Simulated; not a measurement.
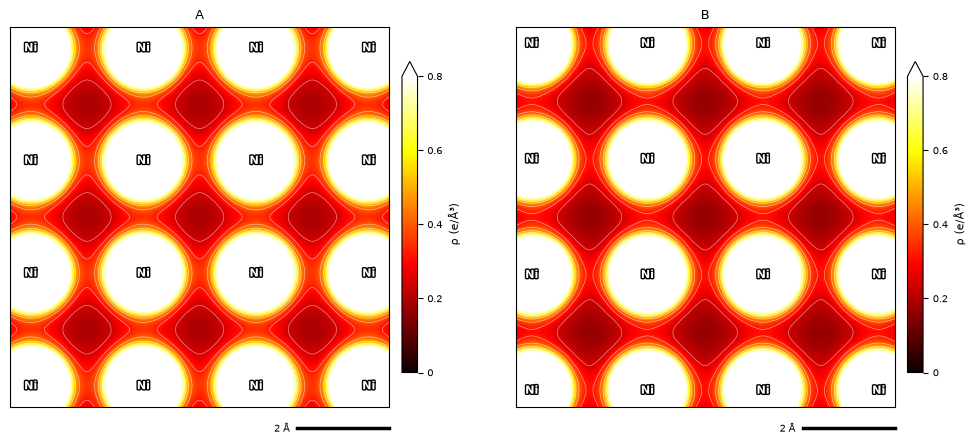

Ni. The valence electron density of two cells that differ in size, on the (110) plane of each (indices in the axes of the calculation cell), at one length scale and on one colour scale: B has 11.1 Å³ an atom and A 10.3.

Theory: Kohn-Sham DFT of a periodic cell, PBE, built-in PAW.

The density is the valence pseudo-density of a PAW calculation; it isn't the true density close to the nuclei.

The larger cell:

```
CELL_PARAMETERS angstrom
0.00000 1.77165 1.77165
1.77165 0.00000 1.77165
1.77165 1.77165 0.00000
ATOMIC_POSITIONS crystal
Ni 0.00000 0.00000 0.00000
```

The smaller cell: a = 2.441 Å, b = 2.441 Å, c = 2.441 Å, α = 60.00°, β = 60.00°, γ = 60.00°.

What does the compression do to the bonding and the properties?

Answer. From the larger cell to the smaller, the shortest Ni–Ni contact goes from 2.51 to 2.44 Å, and the density at its midpoint from 0.31 to 0.35 e/Å³; the pressure goes from −4.1 to 13 GPa.

Of two timed runs behind this (PBE single point), the shorter took 2.8 s of wall time and the longer 3.8 s, on one thread of Intel Xeon at 2.3 GHz. The hosts were shared, and the program was a development build.
